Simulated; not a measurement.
# Single-point calculation of La$_{2}$NiO$_{4}$ (part 1 of 2)

- system: La$_{2}$NiO$_{4}$ (7 atoms in the cell)
- method: DFT r2SCAN+U+J, scalar-relativistic, plane waves, PAW, U = 2.5 eV, J = 0.9 eV on Ni atom 3 d, spin-polarised

The structure derives from an entry of the Crystallography Open Database. It belongs to a series of runs on one base structure; here: random orbitals: harmonics, low filling. Figures and captions count atoms from 1; the log counts them from 0 in places.

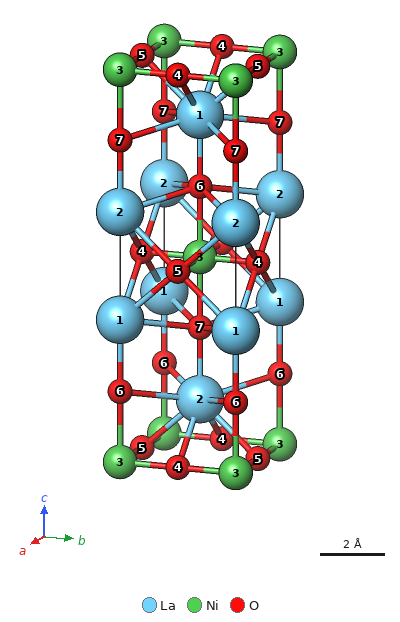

The structure (ball-and-stick view of the cell 2 times as large as that of the calculation, set on its symmetry axes, seen slightly off an axis; atoms are numbered from 1 in the order of the input). An atom can appear more than once, as a periodic image.

**Results in brief**

```csv
quantity,value
outcome,converged
space group (tolerance 0.01 Å),I4/mmm (139)
electrons treated,64
free energy,−20659.1116 eV
Fermi energy,13.788 eV
gap on the k-point mesh,0.25 eV
net moment of the cell,2.00 μB
integrated absolute moment,2.06 μB
pressure,−0.47 GPa
largest force (length of the vector),0.389 eV/Å
hardware,"8 threads of Arm Neoverse V2, 24 GiB of memory available, shared host"
wall time,24 s (CPU time 3 min)
peak memory,1.4 GiB
```

**Remarks**

Warnings of the run: the typed occupations were not kept; no lower state was ruled out; the occupation matrices lower the symmetry.

**The input**
```yaml
crystal:
  lattice:
    - [-1.93799974, 1.93799974, 6.34149914]
    - [1.93799974, -1.93799974, 6.34149914]
    - [1.93799974, 1.93799974, -6.34149914]
  atoms:
    - { symbol: La, position: [0.3625, 0.3625, 0.0] }
    - { symbol: La, position: [0.6375, 0.6375, 0.0] }
    - { symbol: Ni, position: [0.0, 0.0, 0.0], spin: 0.3 }
    - { symbol: O, position: [0.5, 0.0, 0.5] }
    - { symbol: O, position: [0.0, 0.5, 0.5] }
    - { symbol: O, position: [0.1797, 0.1797, 0.0] }
    - { symbol: O, position: [0.8203, 0.8203, 0.0] }
basis:
  ecutwfc: 500
  ecutrho_ratio: 4
kpoints:
  mp_grid: { grid: [7, 7, 7] }
hamiltonian:
  xc: r2scan
  hubbard:
    sites:
      - { site: 2, l: d, u: 2.5, j: 0.9, starting_ns: [{ spin: up, occupation_matrix: s2up }, { spin: down, occupation_matrix: s2down }] }
    occupation_matrices:
      s2up:
        matrix:
          - [0.97, 0.0, 0.0, 0.0, 0.0]
          - [0.0, 0.02, 0.0, 0.0, 0.0]
          - [0.0, 0.0, 0.97, 0.0, 0.0]
          - [0.0, 0.0, 0.0, 0.97, 0.0]
          - [0.0, 0.0, 0.0, 0.0, 0.97]
      s2down:
        matrix:
          - [0.02, 0.0, 0.0, 0.0, 0.0]
          - [0.0, 0.97, 0.0, 0.0, 0.0]
          - [0.0, 0.0, 0.97, 0.0, 0.0]
          - [0.0, 0.0, 0.0, 0.97, 0.0]
          - [0.0, 0.0, 0.0, 0.0, 0.97]
    ns_hold: { iters: 5 }
scf:
  occupations: { method: gaussian, width: 0.05 }
  lower_state_search: "off"
  max_iter: 150
output:
  forces: true
  stress: true
  eigenvalues: true
  populations: true
  hubbard: { sites: [{ site: 2, l: d }] }
magnetization:
  spin_polarized: true
```

Run as:
```bash
dft run input.yaml --threads 8 --pin off --max-ram 12288MiB --backend cpu --events-out ev --progress --plain --runs-dir out
```

**Output**
```
Warning: crystal.symmetry: narrowed to the stabiliser of the occupation matrices — unitary ops 16 → 8; lowered by the specified shell (site 2, l: d); largest admitted image defect 4.4e-16, smallest excluded 9.5e-1 — at a splitting's scale: the group the occupation matrices' own texture admits
basis.fft_grid_basis auto: the FFT boxes are laid along the combinations [[1, 0, 1], [0, 1, 1], [0, 0, 1]] of the cell's own vectors, 3.876, 3.876 and 6.908 Å long. The dense box has 30×30×54 points. Along the cell's own vectors, as sized, it would have 54×54×54, 3.24 times as many. Of the 16 symmetry operations that the crystal satisfies within crystal.symmetry.tolerance (time reversal apart; of a slab, those that keep its plane) the dense box along the cell's own vectors carries 16, and the one as laid loses 12 of those. basis.fft_grid_basis: typed keeps the cell's own vectors: state it where this run's energies or levels are differenced outside the engine with another run's, or held beside a run that keeps those vectors.
La: projections on atomic orbitals take those of the free atom [Kr 4d10] 4f0 5s2 5p6 5d1 6s2, of charge +0.00 (hamiltonian.pseudopotentials.projection_atoms); the dataset's partial waves leave at most 1.9e-5 of an orbital's norm unspanned inside its sphere
Ni: projections on atomic orbitals take those of the free atom [Ne] 3s2 3p6 3d8 4s2, of charge +0.00 (hamiltonian.pseudopotentials.projection_atoms); the dataset's partial waves leave at most 1.6e-6 of an orbital's norm unspanned inside its sphere
O: projections on atomic orbitals take those of the free atom [He] 2s2 2p4, of charge +0.00 (hamiltonian.pseudopotentials.projection_atoms); the dataset's partial waves leave at most 1.9e-8 of an orbital's norm unspanned inside its sphere
Engine: dft, aarch64-unknown-linux-gnu
Pseudopotentials: kind: paw
Pseudopotential: La, paw, valence charge 11, recommended cutoff 500 eV (meta_gga), La.paw
Pseudopotential: Ni, paw, valence charge 18, recommended cutoff 500 eV (meta_gga), Ni.paw
Pseudopotential: O, paw, valence charge 6, recommended cutoff 500 eV (meta_gga), O.paw
Functional definition: r2SCAN
  parameter k0 = 0.174
  parameter k1 = 0.065
  parameter a1 = 4.9479
  exchange = r2scan_x(k0 = k0, k1 = k1, a1 = a1)
  correlation = r2scan_c
Crystal: 7 atoms, lattice volume = 95.271 Å³
Basis set: ecut = 500 eV, 2387 PW (Γ), FFT grids on a1+a3, a2+a3, a3, exchange–correlation on 120×120×216 points (64 copies of the dense FFT grid, shifted against one another)
Bands: 40, of which v1, the nominal top of the filled ones, is band 32 counted from 1 (31 counted from 0)
Symmetry: 8 space group operations
k-points: 64 of 343
Non-local potential: La, projectors of the file, l = 0: 3, l = 1: 2, l = 2: 2, l = 3: 3
Non-local potential: Ni, projectors of the file, l = 0: 3, l = 1: 2, l = 2: 3, l = 3: 1
Non-local potential: O, projectors of the file, l = 0: 2, l = 1: 2, l = 2: 1
PAW form: soft (Blöchl's): semilocal exchange-correlation on the pseudo side does not see the compensation charge
PAW frozen core: La, regenerated for the run's functional (the file was generated under x = pbe(κ = 0.804, μ = 0.2195149727645171), c = pbe(β = 0.06672455060314922))
PAW frozen core: Ni, regenerated for the run's functional (the file was generated under x = pbe(κ = 0.804, μ = 0.2195149727645171), c = pbe(β = 0.06672455060314922))
PAW frozen core: O, regenerated for the run's functional (the file was generated under x = pbe(κ = 0.804, μ = 0.2195149727645171), c = pbe(β = 0.06672455060314922))
PAW one-centre angular grid: La, 974 points (default); XC on 160 Gauss nodes
PAW one-centre angular grid: Ni, 590 points (default); XC on 160 Gauss nodes
PAW one-centre angular grid: O, 302 points (default); XC on 160 Gauss nodes
Initial density: superposition of atomic densities (chi_scale 0.1, normalization cell, long waves kept (reshape's long-wave potential 0.05 eV rms))
Starting moments: Σ|m| = 0.3 μB on 1 of 7 sites
Initial wavefunctions: pseudopotential atomic-orbital guess
Functional: x = r2scan, c = r2scan; τ floored in thin density (d = 2e-4 eV/Å³)
```
